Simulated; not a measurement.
## Electronic structure of LaS in real space

```
CELL_PARAMETERS angstrom
5.73450 0.00000 0.00000
0.00000 5.73450 0.00000
0.00000 0.00000 5.73450
ATOMIC_POSITIONS crystal
La 0.00000 0.00000 0.00000
La 0.50000 0.50000 0.00000
La 0.50000 0.00000 0.50000
La 0.00000 0.50000 0.50000
S 0.50000 0.00000 0.00000
S 0.00000 0.50000 0.00000
S 0.00000 0.00000 0.50000
S 0.50000 0.50000 0.50000
```

Space group Fm-3m; computed pressure about 8 GPa in this cell.

Method: Kohn-Sham DFT of a periodic cell, r2SCANh, built-in PAW.

In a PAW calculation such maps are meaningful between the atoms, not at the nuclei.

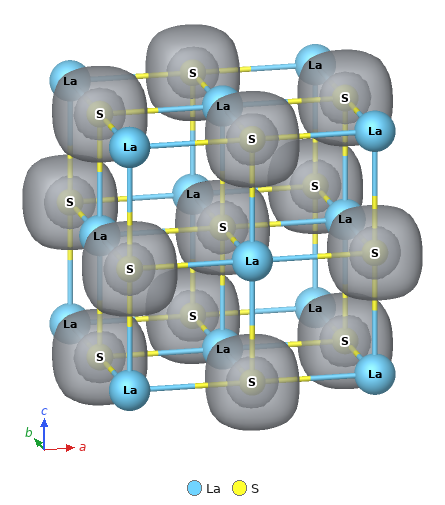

Figure 1. Isosurface of the ELF at 0.75 (grey), seen slightly off an axis. Core shells and regions of very low density are left out. Sticks mark near contacts.

What do the ELF domains correspond to?

Answer. The surface consists of four regions wrapped around S (the valence shell of each), counted in one cell of 8 atoms. Any copies at cell faces, edges or corners count once. Along the contacts the grid gives the following. La–S (2.87 Å): the ELF peaks at about 0.85 in the valence shell of S, 0.8 Å from its nucleus, and drops to about 0.15 between the two atoms (no shared electron pair shows on this line).

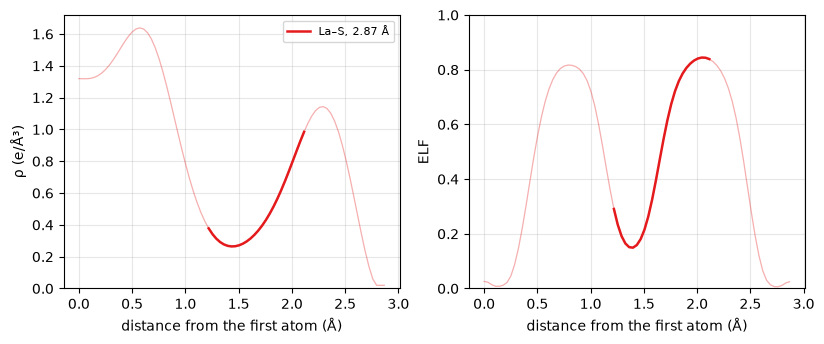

Figure 2. Valence charge density (pseudo) and ELF along straight lines between neighbouring atoms. Thin, pale parts lie inside the atomic spheres.

What can be read from the curves?

Answer. La–S (2.87 Å): ρ is about 0.26 e/Å³ halfway; the ELF peaks at about 0.85 in the valence shell of S, 0.8 Å from its nucleus, and drops to about 0.15 between the two atoms; no shared electron pair shows on this line.

Does the calculation make it a metal, or give it a gap?

Answer. It has no gap at the Fermi level in this calculation.

Time and hardware: the r2SCANh single point behind this (2 atoms in its input) took 14 s on 2 threads of AMD EPYC 7B13 (Zen 3), with a peak memory of 0.92 GiB. Command: `dft run input.yaml --threads 2 --pin off --max-ram 5632MiB --backend cpu --events-out ev --progress --plain --runs-dir out`. The host was shared with other jobs. The program was a development build.
